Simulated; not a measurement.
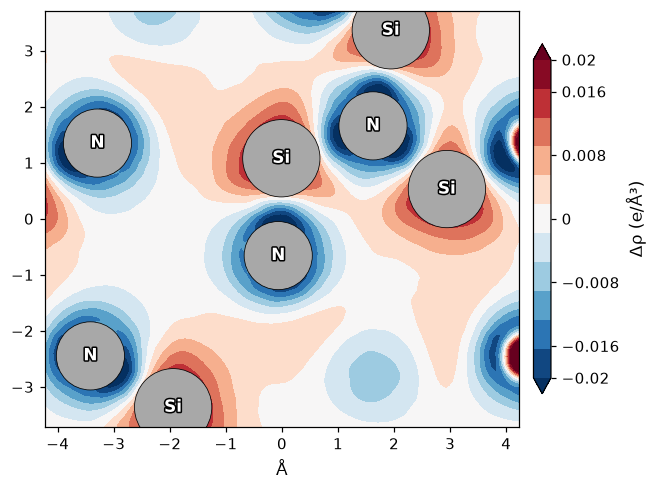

Si3N4. Difference of the valence pseudo-densities of two functionals at the same geometry, on the (001) plane of the calculation cell: PBE less r2SCAN.

Both computed with an electronic-structure code (plane waves, PAW), on the same k-point mesh. Grey discs cover the atomic cores.

```
Si N
1.0
     7.76500    0.00000    0.00000
    -3.88250    6.72469    0.00000
     0.00000    0.00000    5.62750
Si N
12 16
Direct
  0.51191 0.08239 0.19251
  0.91761 0.42952 0.19251
  0.57048 0.48809 0.19251
  0.08239 0.51191 0.69251
  0.42952 0.91761 0.69251
  0.48809 0.57048 0.69251
  0.16762 0.25357 0.98576
  0.74643 0.91405 0.98576
  0.08595 0.83238 0.98576
  0.25357 0.16762 0.48576
  0.91405 0.74643 0.48576
  0.83238 0.08595 0.48576
  0.00000 0.00000 0.98672
  0.00000 0.00000 0.48672
  0.33333 0.66667 0.63412
  0.66667 0.33333 0.13412
  0.34417 0.95433 0.96546
  0.04567 0.38983 0.96546
  0.61017 0.65583 0.96546
  0.95433 0.34417 0.46546
  0.38983 0.04567 0.46546
  0.65583 0.61017 0.46546
  0.31867 0.31597 0.23259
  0.68403 0.00270 0.23259
  0.99730 0.68133 0.23259
  0.31597 0.31867 0.73259
  0.00270 0.68403 0.73259
  0.68133 0.99730 0.73259
```

### What does the difference map show?

Against r2SCAN, PBE gives less density around N (−0.014 e/Å³ on average at 0.8 Å from the nucleus) and a change of −0.012 e/Å³ at the midpoint of Si–N.

Of two timed runs behind this (inputs of 28 atoms), the shorter took 31 s of wall time and the longer 53 s, on 4 threads of Arm Neoverse V2. Launch command: `dft run input.yaml --threads 4 --pin off --max-ram 8192MiB --backend cpu --events-out ev --progress --plain --runs-dir out`. The hosts were shared, so the times are rough. The program was a development build.
